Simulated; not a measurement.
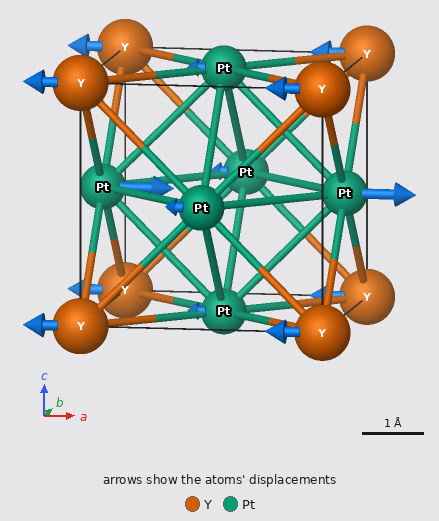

One vibrational mode of solid YPt$_{3}$ at the zone centre. The blue arrows are the displacements of the atoms (eigenvector over the root of the mass), of arbitrary overall length and sign. Style: ball-and-stick. Shown: the cell of the calculation, slightly off an axis.

The calculation used DFT PBEsol, scalar-relativistic, plane waves, PAW. Settings: plane-wave cutoff 420 eV; k-point mesh 10 × 10 × 10; occupations fermi dirac; smearing width 0.15 eV; no spin polarisation.

The frequencies depend somewhat on the k-mesh and the smearing.

**Give the symmetry, activity and frequency of this mode.**

This is the T₁u mode (triply degenerate; one member of the set is drawn) at 15.5 meV, optical level 2 of 3, counted from below, infrared-active by symmetry. All motion is along a; the kinetic energy is shared as Pt 86 %, Y 14 %. In this calculation the crystal has no gap, so free carriers would screen its infrared response.

A run of the PBEsol phonon calculation behind this took 3.2 min (wall time) on one thread of Arm Neoverse V2, with a peak memory of 1.7 GiB. The host was shared, and the program was a development build.
